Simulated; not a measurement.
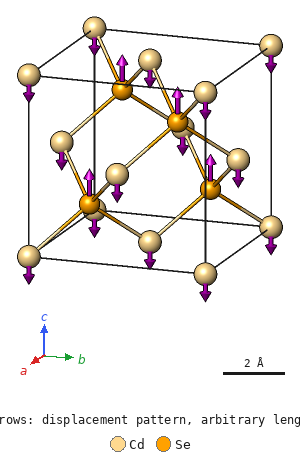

One vibrational mode of solid CdSe at the zone centre. The purple arrows are the displacements of the atoms (eigenvector over the root of the mass), of arbitrary overall length and sign. The picture is a ball-and-stick view of the conventional cell (4 times the calculation's cell), seen slightly off an axis. Lengths and directions refer to the drawn axes.

Theory: DFT PBE, scalar-relativistic, plane waves, PAW. Set-up: plane-wave cutoff 420 eV; k-point mesh 12 × 12 × 12; occupations fixed; no spin polarisation.

Frequencies are those without the non-analytic (LO–TO) term.

> Describe the mode and give its frequency.

This is the T₂ mode (triply degenerate; one member of the set is drawn) at 19.2 meV, the only optical level, infrared- and Raman-active by symmetry. The Se sublattice moves against the Cd sublattice, along c; the kinetic energy is shared as Se 59 %, Cd 41 %. Its infrared intensity is 8 (D/Å)²/amu for the set. The value is the transverse one; the longitudinal partner lies at 189 cm⁻¹.

The PBE phonon run behind this took 3.3 min (wall time) on one thread of Intel Xeon Platinum 8488C (Sapphire Rapids), with a peak memory of 1.5 GiB. Command: `dft run input.yaml --threads 1 --pin off --max-ram 2560MiB --backend cpu --events-out ev --progress --plain --runs-dir out`. The host was shared, and the program was a development build.
